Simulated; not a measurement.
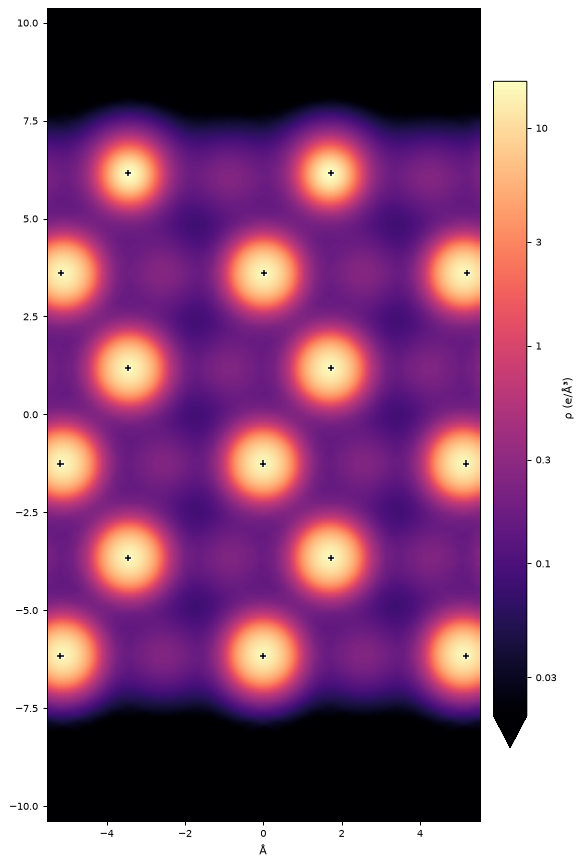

The valence pseudo-density on a plane through atoms (crosses mark nuclei in the plane).

These are results of DFT PBE, scalar-relativistic, plane waves, PAW, not measurements.

Candidates:
A. Hf₂Si, a = 6.58 Å, b = 6.58 Å, c = 5.19 Å, α = 90.00°, β = 90.00°, γ = 90.00°. Space group I4/mcm; a cell that goes back to a database of computed crystals (as listed there, or changed since), not necessarily the ambient phase.
B. Si₂W, a = 3.23 Å, b = 3.23 Å, c = 7.87 Å, α = 90.00°, β = 90.00°, γ = 90.00°. Space group I4/mmm.
C. SnAu₅ (slab), a = 5.18 Å, b = 5.18 Å, c = 27.28 Å, α = 90.00°, β = 90.00°, γ = 120.00°. Computed without spin polarisation.

### Which candidate gave the map?

Candidate C: SnAu₅ on the (100) plane of the calculation cell, a cut from vacuum to vacuum, which holds Au and Sn. Au–Au (2.97 Å): ρ at the midpoint is about 0.25 e/Å³. Au–Au (2.98 Å): the density is about 0.24 e/Å³ at the midpoint.

Wall time of the runs: PBE cell relaxation (2 runs, 3 to 6 atoms), 28 to 39 s each on 2 to 8 threads; PBE single point (18 atoms), 4 min on 8 threads. They ran on Arm Neoverse V1 or Intel Xeon 6975P-C (Granite Rapids). Each time covers all that its run computed. The hosts were shared with other jobs. The program was a development build.
